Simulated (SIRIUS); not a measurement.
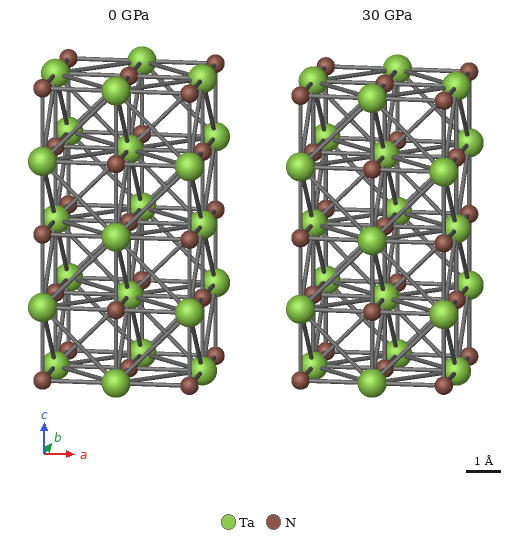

Solid TaN (set up in Fm-3m), relaxed (cell and atoms) at several target pressures. The picture shows the first and the last member. The picture is a ball-and-stick view of the conventional cell (4 times the calculation's cell), repeated 1 × 1 × 2 with one cell outlined, seen slightly off an axis. Lengths and directions refer to the drawn axes.

Computed with SIRIUS 7.10.0: PBE, dojo-sr-pbe-0.4.1-standard. (plane-wave cutoff 1152 eV; k-point mesh 5 × 5 × 5; occupations fermi-dirac; smearing width 0.05 eV; optimiser BFGS; no spin polarisation)

```json
{"pressure (GPa)": "0", "volume (Å³/atom)": "10.744", "a (Å)": "4.413"}
{"pressure (GPa)": "5", "volume (Å³/atom)": "?", "a (Å)": "?"}
{"pressure (GPa)": "10", "volume (Å³/atom)": "10.436", "a (Å)": "4.371"}
{"pressure (GPa)": "20", "volume (Å³/atom)": "10.182", "a (Å)": "4.335"}
{"pressure (GPa)": "30", "volume (Å³/atom)": "9.952", "a (Å)": "4.302"}
```

**Fill in the missing row.**

Murnaghan's form V = V₀(1 + B′P/B₀)^(−1/B′), with V₀ = 10.744 Å³ from the row at zero pressure, fits the other rows with B₀ = 323 GPa and B′ = 4.97 (largest miss 0.003 Å³). At 5 GPa it gives 10.744 × (1 + 4.97 × 5/323)^(−1/4.97) = 10.585 Å³ per atom. The calculation gives 10.585 Å³/atom (a = 4.391 Å). The estimate is right to the digits shown. From the first member to the last: Ta–Ta 3.121 → 3.042 Å, N–Ta 2.207 → 2.151 Å.

The whole series:

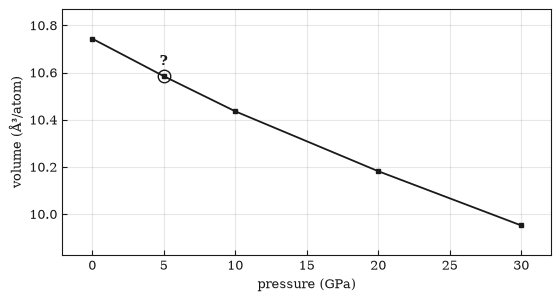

Whether another phase lies lower wasn't checked.

Time and hardware: 5 timed runs behind this (PBE cell relaxation; inputs of 2 atoms) took 29 to 35 s of wall time each (median 29 s), on one thread of Arm Neoverse V2. The hosts were shared with other jobs, which can slow a run.
